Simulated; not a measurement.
TaRu: several calculations on one system

### Relaxation

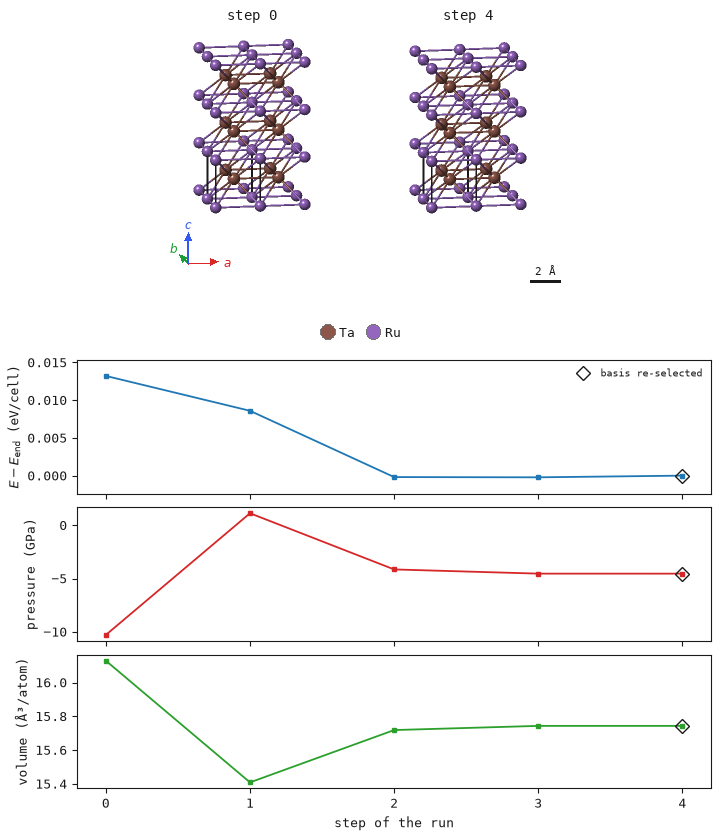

First and last geometry of a relaxation of crystalline TaRu (set up in P4/mmm), with the history of the run. Style: ball-and-stick. Shown: the cell of the calculation, repeated 2 × 2 × 3 with one cell outlined, slightly off an axis.

Case: biaxial strain in the a-b plane of +3.0 %; c and atoms relaxed.

Method: DFT PBEsol, scalar-relativistic, plane waves, PAW. Set-up: plane-wave cutoff 420 eV; k-point mesh 14 × 14 × 12; occupations gaussian; smearing width 0.1 eV; no spin polarisation; cell relaxed at fixed a, b, gamma; force threshold 0.008 eV/Å; at most 40 steps.

Read the history and describe the run.

It converged. No atom moves by more than 0.005 Å relative to the cell. The drawn cell changes as follows: a = b unchanged at 3.114 Å, c 3.326 → 3.247 Å (−2.4 %); the volume changes by −2.4 %. Some distances before and after: Ta–Ta 3.326 → 3.247 Å, Ru–Ta 2.760 → 2.736 Å. The space group stays P4/mmm (No. 123). After 3 accepted moves (4 points after the start) the energy has fallen by 13.2 meV per cell of the calculation. All forces vanish by symmetry, so only the cell relaxes. The pressure goes from −10.29 to −4.54 GPa. The SCF was repeated once at an unchanged geometry on a basis and grid sized afresh for the cell, which shifted the energy by 0.2 meV per cell of the calculation at most.

### Relaxation

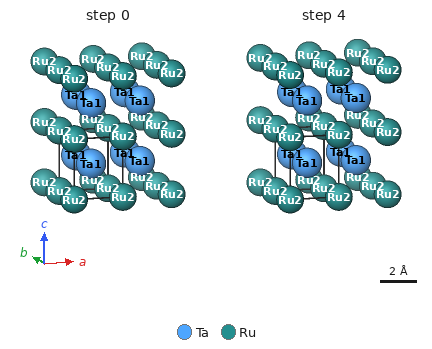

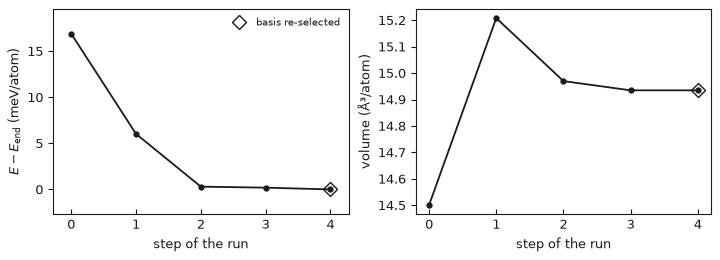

First and last geometry of a relaxation of crystalline TaRu (set up in P4/mmm), with the history of the run. Style: spheres-only. Shown: the cell of the calculation, repeated 2 × 2 × 2 with one cell outlined, slightly off an axis.

Case: biaxial strain in the a-b plane of -4.5 %; c and atoms relaxed.

Computed with DFT PBEsol, scalar-relativistic, plane waves, PAW.

The input:
```yaml
crystal:
  lattice:
    - [2.8874010058, 0.0, 0.0]
    - [0.0, 2.8874010058, 0.0]
    - [0.0, 0.0, 3.4786844646]
  atoms:
    - { symbol: Ta, position: [0.5, 0.5, 0.5] }
    - { symbol: Ru, position: [0.0, 0.0, 0.0] }
basis:
  ecutwfc: 420
kpoints:
  mp_grid: { grid: [14, 14, 12] }
hamiltonian:
  xc: pbesol
scf:
  occupations: { method: gaussian, width: 0.1 }
output:
  forces: true
  stress: true
  eigenvalues: true
relax:
  adjacent_minimum: "off"
  f_tol: 0.008
  max_steps: 40
  cell: { stress_tol: 0.05, fix: [a, b, gamma] }
```

Q: Did the run converge, and what did it change?

A: It converged. The energy falls by 16.9 meV per atom in 3 accepted moves (4 points after the start). All forces vanish by symmetry, so only the cell relaxes. Pressure: 20.93 GPa at the start and 11.04 GPa at the end. At 1 point the geometry stayed and the basis and grid were re-selected for the new cell (energy shift of 0.2 meV per atom at most each time). The atoms keep their places relative to the cell (all moves are under 0.005 Å). Cell: a = b unchanged at 2.887 Å, c 3.479 → 3.583 Å (+3.0 %). Volume +3.0 %. Some distances before and after: Ta1–Ru2 2.682 → 2.716 Å. The space group stays P4/mmm (No. 123).

### Series

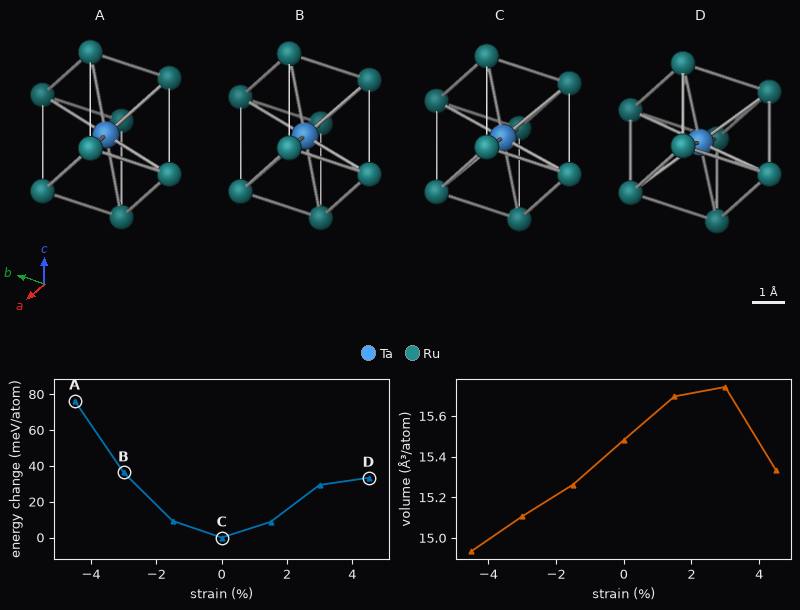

Members of a series of calculations on a crystal of TaRu (set up in P4/mmm), marked on the first curve. A ball-and-stick model of the cell of the calculation, seen from a free direction.

Level of theory: DFT PBEsol, scalar-relativistic, plane waves, PAW. Set-up: plane-wave cutoff 420 eV; k-point mesh 14 × 14 × 12; occupations gaussian; smearing width 0.1 eV; no spin polarisation.

Q: Which kind of strain is it, and how does the structure respond?

A: Biaxial strain in the a–b plane, c and atoms relaxed. A (strain −4.5 %): energy change 76.4 meV/atom, volume 14.93 Å³ per atom. B (strain −3.0 %): energy change 36.3 meV/atom, volume 15.11 Å³ per atom. C (strain 0.0 %): energy change 0.0 meV/atom, volume 15.48 Å³ per atom. D (strain 4.5 %): energy change 33.3 meV/atom, volume 15.33 Å³ per atom. The rest compares A with D. The drawn cell changes as follows: a = b 2.887 → 3.160 Å (+9.4 %), c 3.583 → 3.072 Å (−14.3 %); the volume changes by +2.7 %. Some distances before and after: Ta–Ta 3.583 → 3.072 Å, Ru–Ru 3.583 → 3.072 Å, Ta–Ta 2.887 → 3.160 Å.

Wall-clock times with 2 atoms in the input, where recorded: PBEsol single point, 4.3 s; PBEsol cell relaxation (6 runs), 19 to 37 s each. They ran on one thread (processor not recorded). This isn't a like-for-like benchmark. The program was a development build.
